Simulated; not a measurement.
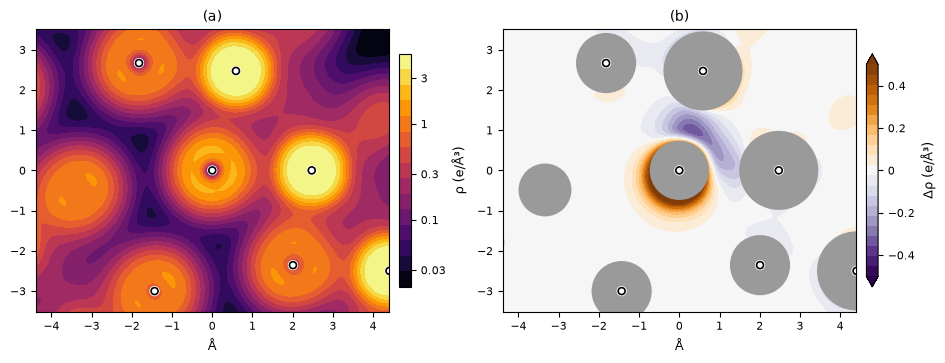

A point defect in WS2, in a 48-site supercell (relaxed): (a) valence pseudo-density and (b) its difference from the perfect crystal, on a plane through the defect site (centre) and two of its neighbours; periodic copies of the defect may show near the edges. Circles mark nuclei; grey discs cover the cores in (b).

Host space group R3m; k mesh 2×1×1, Gaussian smearing of 0.05 eV; spin-polarised. Periodic copies of the defect are only 6.3 Å apart, so its states may overlap. The defect started at one place with small seeded moments; other sites and spin states weren't tried.

Theory: DFT PBE, scalar-relativistic, plane waves, PAW.

Which defect is it: a sulfur vacancy, Cl on a sulfur site or interstitial Li?

Answer. Cl on a sulfur site: the site holds an atom whose density differs from that of its host twins. Counted by group (filled d shells left out), the cell holds 1 valence electron more than the perfect one, and no moment. The electron count is odd, yet no moment remains: both spins share partly filled bands (by smearing, or filled at some k-points only), which isn't shown to be the ground state.

Run times: 2.6 min (neutral defect) and 4.5 s (perfect supercell), on 4 threads of Intel(R) Xeon(R) Platinum 8488C (Sapphire Rapids), with other jobs on the host.
